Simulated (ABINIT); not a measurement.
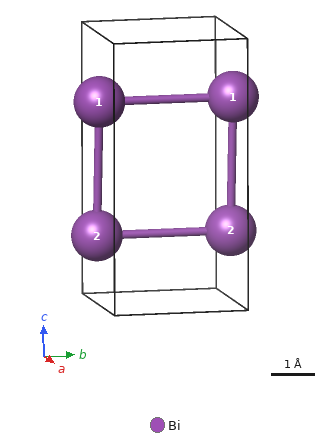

**Figure 1.** The structure (ball-and-stick view of the cell of the calculation, seen slightly off an axis; atoms are numbered from 1 in the order of the input). An atom can appear more than once, as a periodic image. Near neighbours in the periodic cell (some may lie outside the picture): Bi has 6 Bi at 3.22 to 3.24 Å.

**Optical-spectrum calculation of Bi (part 1 of 2)**

Bi (P2/m, 2 atoms in the cell), computed with Kohn-Sham DFT of a periodic cell, LDA, PseudoDojo NC SR LDA v0.4.1 standard, no spin polarisation (ABINIT 10.8.3).

The structure derives from a Materials Project entry.

## Log
```
.Version 10.8.3 of ABINIT
 DATASET    1 : space group P2/m (# 10); Bravais mP (primitive monocl.)
================================================================================
 Values of the parameters that define the memory need for DATASET  1.
     intxc =       0    ionmov =       0      iscf =       7    lmnmax =       6
     lnmax =       6     mgfft =      64  mpssoang =       3    mqgrid =    3003
     natom =       2  nloc_mem =       1    nspden =       1   nspinor =       1
    nsppol =       1      nsym =       4    n1xccc =    2501    ntypat =       1
    occopt =       3   xclevel =       1
       mpw =        3590          nfft =       65536          nkpt =         350
================================================================================
================================================================================

 DATASET    2 : space group P2/m (# 10); Bravais mP (primitive monocl.)
================================================================================
 Values of the parameters that define the memory need for DATASET  2.
     intxc =       0    ionmov =       0      iscf =      -3    lmnmax =       6
     lnmax =       6     mgfft =      64  mpssoang =       3    mqgrid =    3003
     natom =       2  nloc_mem =       1    nspden =       1   nspinor =       1
    nsppol =       1      nsym =       4    n1xccc =    2501    ntypat =       1
    occopt =       3   xclevel =       1
       mpw =        3590          nfft =       65536          nkpt =         350
================================================================================
================================================================================

 DATASET    3 : space group P2/m (# 10); Bravais mP (primitive monocl.)
================================================================================
 Values of the parameters that define the memory need for DATASET  3.
     intxc =       0    ionmov =       0      iscf =       7    lmnmax =       6
     lnmax =       6     mgfft =      64  mpssoang =       3    mqgrid =    3003
     natom =       2  nloc_mem =       1    nspden =       1   nspinor =       1
    nsppol =       1      nsym =       4    n1xccc =    2501    ntypat =       1
    occopt =       3   xclevel =       1
       mpw =        3590          nfft =       65536          nkpt =         350
================================================================================
================================================================================

--------------------------------------------------------------------------------
------------- Echo of variables that govern the present computation ------------
--------------------------------------------------------------------------------
 -outvars: echo values of preprocessed input variables --------
            acell      1.8897261259E+00  1.8897261259E+00  1.8897261259E+00 Bohr
              amu      2.08980370E+02
          chkprim           0
      chksymtnons           0
             ecut      3.00000000E+01 Hartree
           getden1          0
           getden2          1
           getden3          0
           getwfk1          0
           getwfk2          0
           getwfk3          2
             iscf1          7
             iscf2         -3
             iscf3          7
                       outvar_i_n : Printing only first  50 k-points.
              ixc           7
           jdtset        1    2    3
                       outvar_i_n : Printing only first  50 k-points.
         kptrlatt       12    0    0      0   12    0      0    0    8
          kptrlen      7.30562826E+01
            natom           2
            nband1         19
            nband2         25
            nband3         21
           nbdbuf1          0
           nbdbuf2          4
           nbdbuf3          0
           ndtset           3
            ngfft          32      32      64
             nkpt         350
            nstep1         80
            nstep2        120
            nstep3         80
             nsym           4
           ntypat           1
                       prtocc : prtvol=0, do not print more k-points.
                       prtocc : prtvol=0, do not print more k-points.
                       prtocc : prtvol=0, do not print more k-points.
           occopt           3
        optdriver1          0
        optdriver2          0
        optdriver3          8
           prtden1          1
           prtden2          0
           prtden3          1
        prtebands           0
           prteig           0
           prtevk1          0
           prtevk2          0
           prtevk3          1
            prtwf1          0
            prtwf2          1
            prtwf3          1
            rprim      3.2383762460E+00  0.0000000000E+00  0.0000000000E+00
                       0.0000000000E+00  3.2216433200E+00  0.0000000000E+00
                      -8.0454879300E-02  0.0000000000E+00  6.4438887882E+00
          spgroup          10
           tolsym      1.00000000E-06
           tolvrs1     1.00000000E-12
           tolvrs2     0.00000000E+00
           tolvrs3     0.00000000E+00
           tolwfr1     0.00000000E+00
           tolwfr2     1.00000000E-12
           tolwfr3     0.00000000E+00
           tsmear      7.34986444E-03 Hartree
            typat      1  1
         wfk_task1          0
         wfk_task2          0
         wfk_task3          7
                       outvars : Printing only first  50 k-points.
           xangst      1.7021701677E+00  0.0000000000E+00  4.8301965613E+00
                       1.4557511990E+00  0.0000000000E+00  1.6136922269E+00
            xcart      3.2166354366E+00  0.0000000000E+00  9.1277486351E+00
                       2.7509710736E+00  0.0000000000E+00  3.0494363604E+00
             xred      5.4424725000E-01  0.0000000000E+00  7.4957789000E-01
                       4.5575275000E-01  0.0000000000E+00  2.5042211000E-01
            znucl       83.00000

================================================================================

 chkinp: Checking input parameters for consistency, jdtset=   1.

 chkinp: Checking input parameters for consistency, jdtset=   2.

 chkinp: Checking input parameters for consistency, jdtset=   3.

================================================================================
== DATASET  1 ==================================================================

--- !DatasetInfo
iteration_state: {dtset: 1, }
dimensions: {natom: 2, nkpt: 350, mband: 19, nsppol: 1, nspinor: 1, nspden: 1, mpw: 3590, }
cutoff_energies: {ecut:  30.0, pawecutdg:  -1.0, }
electrons: {nelect:   3.00000000E+01, charge:   0.00000000E+00, occopt:   3.00000000E+00, tsmear:   7.34986444E-03, }
meta: {optdriver: 0, ionmov: 0, optcell: 0, iscf: 7, paral_kgb: 0, }
...

 Exchange-correlation functional for the present dataset will be:
  LDA: Perdew-Wang 92 LSD fit to Ceperley-Alder data - ixc=7
  J.P.Perdew and Y.Wang, PRB 45, 13244 (1992)

 Real(R)+Recip(G) space primitive vectors, cartesian coordinates (Bohr,Bohr^-1):
 R(1)=  6.1196442  0.0000000  0.0000000  G(1)=  0.1634082  0.0000000  0.0020402
 R(2)=  0.0000000  6.0880236  0.0000000  G(2)=  0.0000000  0.1642569  0.0000000
 R(3)= -0.1520377  0.0000000 12.1771850  G(3)=  0.0000000  0.0000000  0.0821208
 Unit cell volume ucvol=  4.5367976E+02 bohr^3
 Angles (23,13,12)=  9.00000000E+01  9.07153267E+01  9.00000000E+01 degrees

 getcut: wavevector=  0.0000  0.0000  0.0000  ngfft=  32  32  64
         ecut(hartree)=     30.000   => boxcut(ratio)=   2.12096

--- Pseudopotential description ------------------------------------------------
- pspini: atom type   1  psp file is ./Bi.upf
  83.00000  15.00000  180309                  znucl, zion, pspdat
12 -1012 2 -1 1454                            pspcod,pspxc,lmax,lloc,mmax
     nproj     2     2     2

   2.56246029E+03                                ecore*ucvol(ha*bohr**3)
--------------------------------------------------------------------------------

================================================================================

--- !BeginCycle
iteration_state: {dtset: 1, }
solver: {iscf: 7, nstep: 80, nline: 4, wfoptalg: 0, }
tolerances: {tolvrs: 1.00E-12, }
...

     iter   Etot(hartree)      deltaE(h)  residm     vres2
 ETOT  1  -163.75944064645    -1.638E+02 2.692E-01 1.645E-01
 ETOT  2  -163.84110854808    -8.167E-02 3.215E-02 9.779E-01
 ETOT  3  -163.84119711742    -8.857E-05 1.983E-03 6.819E-01
 ETOT  4  -163.84139270662    -1.956E-04 1.176E-03 8.374E-04
 ETOT  5  -163.84139301578    -3.092E-07 7.147E-04 5.168E-05
 ETOT  6  -163.84139302805    -1.227E-08 2.625E-04 1.746E-06
 ETOT  7  -163.84139302853    -4.821E-10 2.935E-04 5.816E-08
 ETOT  8  -163.84139302855    -1.086E-11 1.103E-04 1.204E-08
 ETOT  9  -163.84139302855    -4.491E-12 1.065E-04 1.122E-10
 ETOT 10  -163.84139302855     1.336E-12 1.004E-04 2.557E-12
 ETOT 11  -163.84139302854     4.746E-12 6.361E-05 5.548E-13

 At SCF step   11       vres2   =  5.55E-13 < tolvrs=  1.00E-12 =>converged.

 Cartesian components of stress tensor (hartree/bohr^3)
  sigma(1 1)=  7.05670781E-05  sigma(3 2)=  0.00000000E+00
  sigma(2 2)=  5.75848980E-05  sigma(3 1)= -2.44964049E-06
  sigma(3 3)=  5.93023146E-05  sigma(2 1)=  0.00000000E+00

--- !ResultsGS
iteration_state: {dtset: 1, }
comment   : Summary of ground state results
lattice_vectors:
- [  6.1196442,   0.0000000,   0.0000000, ]
- [  0.0000000,   6.0880236,   0.0000000, ]
- [ -0.1520377,   0.0000000,  12.1771850, ]
lattice_lengths: [   6.11964,    6.08802,   12.17813, ]
lattice_angles: [ 90.000,  90.715,  90.000, ] # degrees, (23, 13, 12)
lattice_volume:   4.5367976E+02
convergence: {deltae:  4.746E-12, res2:  5.548E-13, residm:  6.361E-05, diffor: null, }
etotal    :  -1.63841393E+02
entropy   :   0.00000000E+00
fermie    :   1.86649869E-01
cartesian_stress_tensor: # hartree/bohr^3
- [  7.05670781E-05,   0.00000000E+00,  -2.44964049E-06, ]
- [  0.00000000E+00,   5.75848980E-05,   0.00000000E+00, ]
- [ -2.44964049E-06,   0.00000000E+00,   5.93023146E-05, ]
pressure_GPa:  -1.8384E+00
xred      :
- [  5.4425E-01,   0.0000E+00,   7.4958E-01, Bi]
- [  4.5575E-01,   0.0000E+00,   2.5042E-01, Bi]
cartesian_forces: # hartree/bohr
- [ -2.39249553E-04,  -0.00000000E+00,   1.70882836E-04, ]
- [  2.39249553E-04,  -0.00000000E+00,  -1.70882836E-04, ]
force_length_stats: {min:   2.94009000E-04, max:   2.94009000E-04, mean:   2.94009000E-04, }
...

 Integrated electronic density in atomic spheres:
 ------------------------------------------------
 Atom  Sphere_radius  Integrated_density
    1        2.00000         10.72988091
    2        2.00000         10.72988091
================================================================================

 ----iterations are completed or convergence reached----

 Mean square residual over all n,k,spin=   86.522E-09; max=  63.613E-06
 reduced coordinates (array xred) for    2 atoms
       0.544247250000      0.000000000000      0.749577890000
       0.455752750000      0.000000000000      0.250422110000
 rms dE/dt=  1.4862E-03; max dE/dt=  2.1172E-03; dE/dt below (all hartree)
    1       0.001464122136      0.000000000000     -0.002117246859
    2      -0.001464122136      0.000000000000      0.002117246859

 cartesian coordinates (angstrom) at end:
    1      1.70217016768492     0.00000000000000     4.83019656125361
    2      1.45575119901507     0.00000000000000     1.61369222694639

 cartesian forces (hartree/bohr) at end:
    1     -0.00023924955262    -0.00000000000000     0.00017088283628
    2      0.00023924955262    -0.00000000000000    -0.00017088283628
 frms,max,avg= 1.6974618E-04 2.3924955E-04   0.000E+00  0.000E+00  0.000E+00 h/b
```

Time and hardware: the ABINIT run behind this (2 atoms in its input) took 3.2 min of wall time on 4 MPI ranks of Intel Xeon 6975P-C (Granite Rapids). The host was shared with other jobs.
